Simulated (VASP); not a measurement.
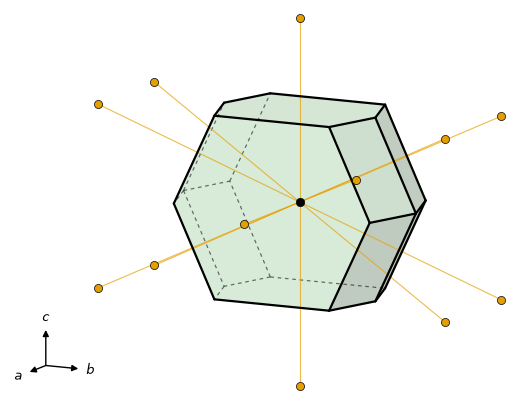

For BC5, a cell listed in the Materials Project, as set up for an electronic-structure calculation: the Wigner–Seitz cell of the crystal's lattice, with lines to the lattice points that define its faces. All values are computed from the atomic coordinates in the standard setting (tolerance 0.002 Å).

a = 2.505 Å, b = 7.725 Å, c = 3.734 Å, α = 90.00°, β = 90.00°, γ = 90.00°; space group Imm2 (No. 44).

Question: Describe the polyhedron.

Answer: An elongated dodecahedron: 12 faces (8 with 4 edges, 4 with 6 edges), 28 edges, 18 vertices. Its volume is that of the primitive cell, 36.1 Å³.

Question: Which lattice vectors do the faces bisect?

Answer:
```json
{"example": "a", "length (Å)": "2.51", "faces": "2", "edges of each": "6", "area (Å²)": "12.9"}
{"example": "c", "length (Å)": "3.73", "faces": "2", "edges of each": "6", "area (Å²)": "7.4"}
{"example": "1/2 a + 1/2 b + 1/2 c", "length (Å)": "4.47", "faces": "8", "edges of each": "4", "area (Å²)": "2.7"}
```

Run time: the PBE single point behind this (6 atoms in its input) needed 6.3 min of wall time on one MPI rank of Intel Xeon Platinum 8259CL (Skylake/Cascade Lake). Command: `mpirun -np 1 vasp_std > vasp.out`. The host was shared, so the time is rough.
